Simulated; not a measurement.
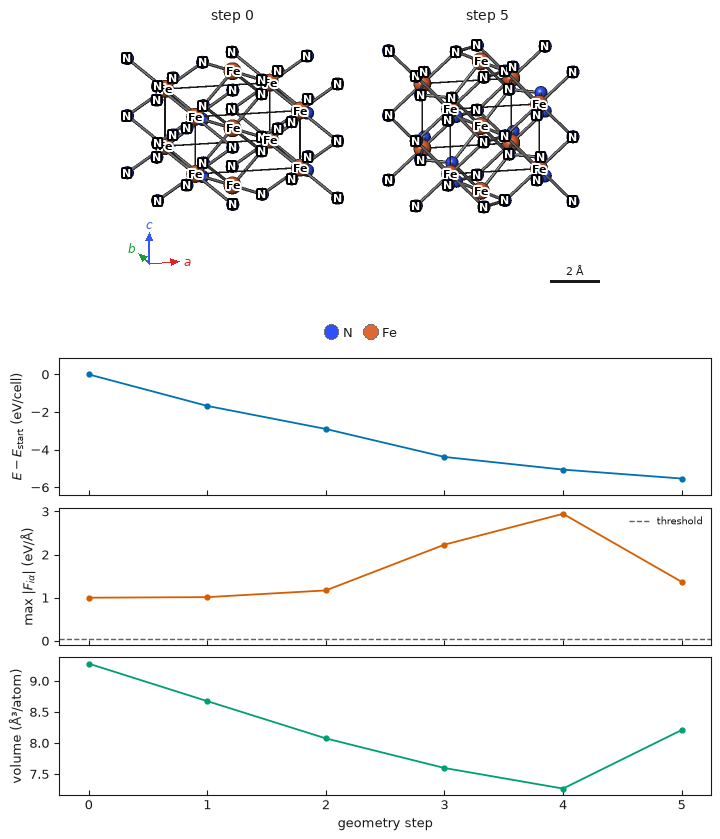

First and last geometry of a relaxation of solid FeN2 (a generated structure, set up in Pnnm) (coarse preliminary run), with the history of the run. Style: ball-and-stick. Shown: the cell of the calculation, slightly off an axis.

Case: Os → Fe, Sb → N on all its sites, cell and atoms relaxed.

These are results of an electronic-structure code, DFT r2SCAN, scalar-relativistic, plane waves, PAW, not measurements.

Input file:
```yaml
crystal:
  lattice:
    - [4.4970816583, 0.0, 0.0]
    - [0.0, 5.0667232979, 0.0]
    - [0.0, 0.0, 2.4435199694]
  atoms:
    - { symbol: "N", position: [0.1818975722, 0.3588937028, 0.0], spin: -0.24 }
    - { symbol: "N", position: [0.8181024278, 0.6411062972, 0.0], spin: -0.24 }
    - { symbol: "N", position: [0.6818975722, 0.1411062972, 0.5], spin: -0.24 }
    - { symbol: "N", position: [0.3181024278, 0.8588937028, 0.5], spin: -0.24 }
    - { symbol: Fe, position: [0.0, 0.0, 0.0], spin: 1.82 }
    - { symbol: Fe, position: [0.5, 0.5, 0.5], spin: 1.82 }
basis:
  ecutwfc: 500
kpoints:
  mp_grid: { grid: [4, 4, 8] }
hamiltonian:
  xc: r2scan
scf:
  occupations: { method: gaussian, width: 0.1 }
output:
  forces: true
  stress: true
  eigenvalues: true
  populations: true
magnetization:
  spin_polarized: true
relax:
  adjacent_minimum: "off"
  f_tol: 0.05
  max_steps: 60
  cell: { stress_tol: 0.5 }
```

Run as
```bash
dft run input.yaml --threads 1 --pin off --max-ram 2560MiB --backend cpu --events-out ev --progress --plain --runs-dir out
```

> Read the history and describe the run.

The run was cut off at its time limit before the relaxation converged, so the last structure is only a point on the way. The energy falls by 5.528 eV per cell of the calculation in 5 geometry steps. Largest force component: 1 eV/Å at the start, 1.4 eV/Å at the end. The pressure goes from −33.64 to −11.64 GPa. The largest moves relative to the cell, 0.26 Å, are those of N1, N2, N3 and N4. N2 goes along [2 −3 0]. Fe stays in place. The volume changes by −11.5 %, with a 4.497 → 3.814 Å (−15.2 %), b 5.067 → 4.664 Å (−8.0 %), c 2.444 → 2.769 Å (+13.3 %). Some distances before and after: N1–N2 2.173 → 1.422 Å, Fe5–Fe5 2.444 → 2.769 Å, N1–Fe6 2.013 → 1.977 Å, N1–Fe5 1.994 → 1.981 Å. New near contacts form, among them: N1–N2 (2.17 → 1.42 Å), N3–N4 (2.17 → 1.42 Å). Bond angles that change, for instance: Fe5–N2–Fe6 128.0° → 113.8°, N1–Fe6–N2 105.2° → 91.1°, N1–Fe6–N1 74.8° → 88.9°. The space group stays Pnnm (No. 58). Cost: 6.4 min on 1 thread of Arm Neoverse V1, with other jobs on the host, peak memory 0.58 GiB.
